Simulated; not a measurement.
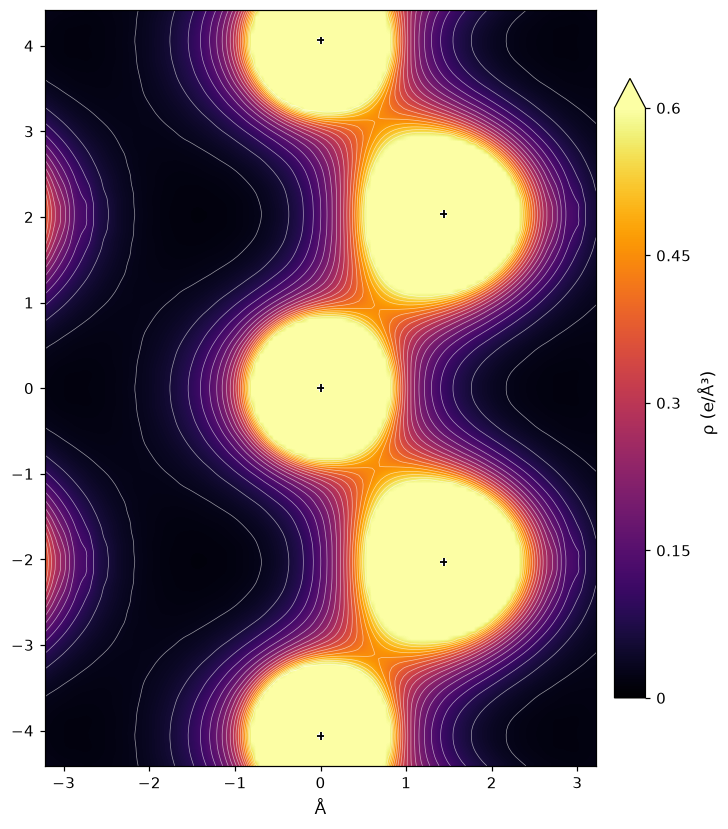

The valence pseudo-density on a plane through atoms (crosses mark nuclei in the plane).

These are results of an electronic-structure code, DFT PBE, scalar-relativistic, plane waves, PAW, not measurements.

Candidates:
A. GaAs, a = 5.75 Å, b = 5.75 Å, c = 5.75 Å, α = 90.00°, β = 90.00°, γ = 90.00°. Space group F-43m.
B. LaAs, a = 6.40 Å, b = 6.40 Å, c = 6.40 Å, α = 90.00°, β = 90.00°, γ = 90.00°. Space group Fm-3m; changed on purpose from its base cell (volume × 1.10); computed pressure about −5 GPa in this cell.
C. KBr, a = 6.70 Å, b = 6.70 Å, c = 6.70 Å, α = 90.00°, β = 90.00°, γ = 90.00°. Space group Fm-3m.

Question: Which candidate gave the map?

Answer: Candidate A: GaAs on the (101) plane of the conventional cell, which holds Ga and As. Ga–As (2.49 Å): ρ at the midpoint is about 0.47 e/Å³.

Wall-clock times with 2 atoms in the input: PBE cell relaxation, 5.1 s; PBE single point (2 runs), 4.5 to 48 s each. They ran on one thread of various Arm Neoverse and Intel Xeon processors. This isn't a like-for-like benchmark. The hosts were shared, and the program was a development build.
